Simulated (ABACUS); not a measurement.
## Run report: BN, geometry relaxation (part 3 of 3)

Continued. System: BN (F-43m, 2 atoms in the cell). Method: Kohn-Sham DFT of a periodic cell, PBEsol, SG15 ONCV 1.2 PBE, no spin polarisation (ABACUS 3.10.1); cutoff 1360.57 eV, 12×12×12 k-mesh, fermi-dirac of 0.05 eV. The structure derives from a Materials Project entry.

Geometry of the input (Å; fractional positions):
```
-1.8130  0.0000  1.8130
0.0000  1.8130  1.8130
-1.8130  1.8130  0.0000
N  0.7500  0.7500  0.7500
B  0.0000  0.0000  0.0000
```

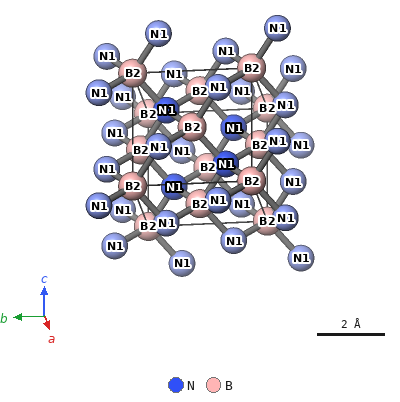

**Figure 1.** The input geometry (ball-and-stick view of the cell 4 times as large as that of the calculation, set on its symmetry axes, seen at an oblique angle; neighbours outside the cell are drawn fainter; atoms are numbered from 1 in the order of the input).

Results in brief:

| quantity | value |
| --- | --- |
| outcome | converged |
| space group (tolerance 0.01 Å) | F-43m (216) |
| electrons treated | 8 |
| free energy | −349.3360 eV |
| Fermi energy | 12.354 eV |
| pressure | 0.00 GPa |
| final volume | 11.81 Å³ |
| largest force (length of the vector) at the end | under 0.001 eV/Å |
| final cell | a = 2.556 Å, b = 2.556 Å, c = 2.556 Å, α = 60.00°, β = 60.00°, γ = 60.00° |
| hardware | 4 threads of Intel Xeon @ 2.90GHz (Ice Lake), 16 GiB of memory available, shared host |

Remarks:

Points of doubt noted for this run: home made orbitals.
